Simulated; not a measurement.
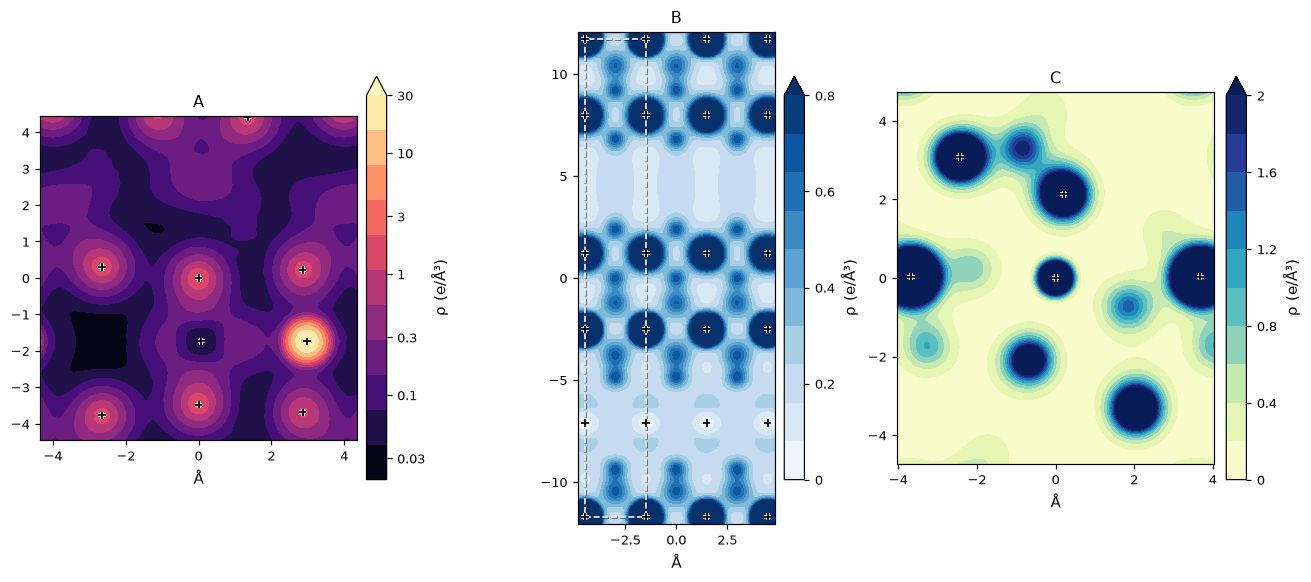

The valence electron density of 3 systems, each on a plane through atoms (crosses mark nuclei in the plane).

Computed with DFT, PBE, plane-wave PAW, default files, scalar-relativistic.

System 1: LiMgAlH6, the (101) plane of the conventional cell. Space group P321; a cell that goes back to a database of computed crystals (as listed there, or changed since), not necessarily the ambient phase.

```cif
data_structure
_symmetry_space_group_name_H-M 'P 1'
_symmetry_Int_Tables_number 1
_cell_length_a 8.0005
_cell_length_b 8.0005
_cell_length_c 4.3738
_cell_angle_alpha 90.000
_cell_angle_beta 90.000
_cell_angle_gamma 120.000
_cell_volume 242.45
loop_
_atom_site_label
_atom_site_type_symbol
_atom_site_fract_x
_atom_site_fract_y
_atom_site_fract_z
_atom_site_occupancy
Li1 Li 0.29607 0.29607 0.50000 1
Li2 Li 0.00000 0.70393 0.50000 1
Li3 Li 0.70393 0.00000 0.50000 1
Mg1 Mg 0.63762 0.63762 0.00000 1
Mg2 Mg 0.00000 0.36238 0.00000 1
Mg3 Mg 0.36238 0.00000 0.00000 1
Al1 Al 0.00000 0.00000 0.00000 1
Al2 Al 0.33333 0.66667 0.49768 1
Al3 Al 0.66667 0.33333 0.50232 1
H1 H 0.20931 0.09500 0.78052 1
H2 H 0.88569 0.79069 0.78052 1
H3 H 0.90500 0.11431 0.78052 1
H4 H 0.11431 0.90500 0.21948 1
H5 H 0.79069 0.88569 0.21948 1
H6 H 0.09500 0.20931 0.21948 1
H7 H 0.87351 0.45412 0.72838 1
H8 H 0.58061 0.12649 0.72838 1
H9 H 0.54588 0.41939 0.72838 1
H10 H 0.41939 0.54588 0.27162 1
H11 H 0.12649 0.58061 0.27162 1
H12 H 0.45412 0.87351 0.27162 1
H13 H 0.54069 0.76353 0.72267 1
H14 H 0.22284 0.45931 0.72267 1
H15 H 0.23647 0.77716 0.72267 1
H16 H 0.77716 0.23647 0.27733 1
H17 H 0.45931 0.22284 0.27733 1
H18 H 0.76353 0.54069 0.27733 1
```

System 2: LiFeW2O8, the (110) plane of the conventional cell. Space group P1; changed on purpose from its base cell (atom 19 (O) moved by 0.10 A); not relaxed (largest force 1.1 eV/Å); computed pressure about 5 GPa in this cell; the program warned that a starting moment wasn't kept; spin-polarised.

System 3: Ti4AlN3, the (100) plane of the conventional cell. Space group P6₃/mmc; a cell that goes back to a database of computed crystals (as listed there, or changed since), not necessarily the ambient phase; computed without spin polarisation.

Match each panel to its system.

Panel A is system 1, LiMgAlH6: the plane holds Mg, Al and H. Al–H (1.74 Å): the density is about 0.33 e/Å³ at the midpoint. Panel B is system 3, Ti4AlN3: the plane holds Ti, Al and N. Panel C is system 2, LiFeW2O8: the plane holds Li, W and O.

Cost: 3 timed runs behind this (inputs of 16 to 27 atoms) took 36 s to 2.3 min of wall time each, on 1 to 4 threads of Arm Neoverse V1 or Intel Xeon Platinum 8488C (Sapphire Rapids), where recorded. Launch command of the longest: `dft run input.yaml --threads 4 --pin off --max-ram 8192MiB --backend cpu --events-out ev --progress --plain --runs-dir out`. Some hosts were shared, so the times are rough. The program was a development build.
